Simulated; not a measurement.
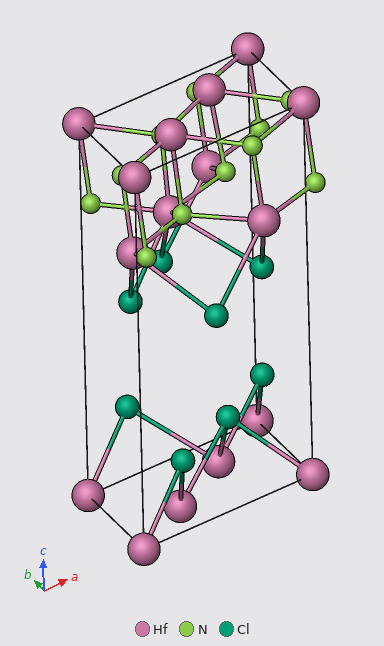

Shown here is a ball-and-stick view of the crystal, taken slightly off an axis. One unit cell is framed, with atoms on its boundary repeated.

The composition is HfNCl.

### What are the neighbours of Hf?

Each Hf has four N and three Cl. Some metal-metal contacts may not be counted.

### What is the coordination of Cl?

Each Cl has three Hf in a trigonal pyramidal arrangement.

### Describe the bonded network.

The contacts within bonding distance build HfNCl layers parallel to (001).

The model was built from a structure listed in the Materials Project. The cell is a frame of a molecular-dynamics run on it. The program was used for an electronic-structure calculation on it.

At this level of theory the cell isn't at rest (force components up to 2.2 eV/Å), so its distances can differ from those at equilibrium, the more so the softer the solid.
